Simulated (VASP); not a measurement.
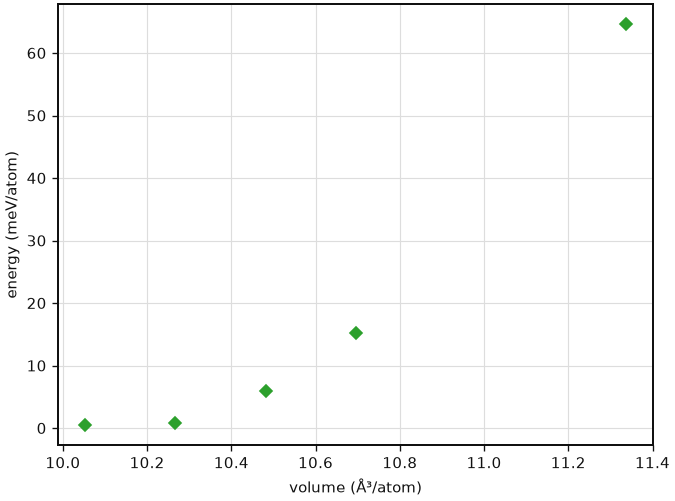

The plot gives the computed energy against volume for FeO, space group I4/mmm (No. 139).

The given structure:
```yaml
crystal:
  lattice:
    - [-1.60210, 1.60210, 2.08339]
    - [1.60210, -1.60210, 2.08339]
    - [1.60210, 1.60210, -2.08339]
  atoms:
    - { symbol: Fe, position: [0.00000, 0.00000, 0.00000] }
    - { symbol: O, position: [0.50000, 0.50000, 0.00000] }
```

Calculation (VASP 6.6.1): plane-wave DFT, collinear spins; energies at scaled volumes of the given cell, shape and fractions fixed, counted from the fit's minimum, third-order Birch-Murnaghan fit. Level: PBE, collinear spin.

k mesh 12×12×12; occupations Fermi–Dirac; smearing width 0.05 eV; potentials VASP PAW PBE potentials, recommended; wave cutoff 520 eV.

The points at volume 10.91 Å³/atom and 11.12 Å³/atom are left out of the plot. What values does the calculation give there?

```
volume (Å³/atom)  energy (meV/atom)
           10.91              28.42
           11.12              45.00
```

Caveats: the atomic fractions, and in a volume scan the shape, are frozen while scaling, which makes layered, chain and framework solids too stiff.

Wall times with 2 atoms in the input: PBE single point, 79 s; PBE equation of state (7 runs), 82 s to 12 min each. They ran on one MPI rank of AMD EPYC 9R45 (Zen 5). Launch command: `mpirun -np 1 vasp_std > vasp.out`. This isn't a like-for-like benchmark. The hosts were shared with other jobs, which can slow a run.
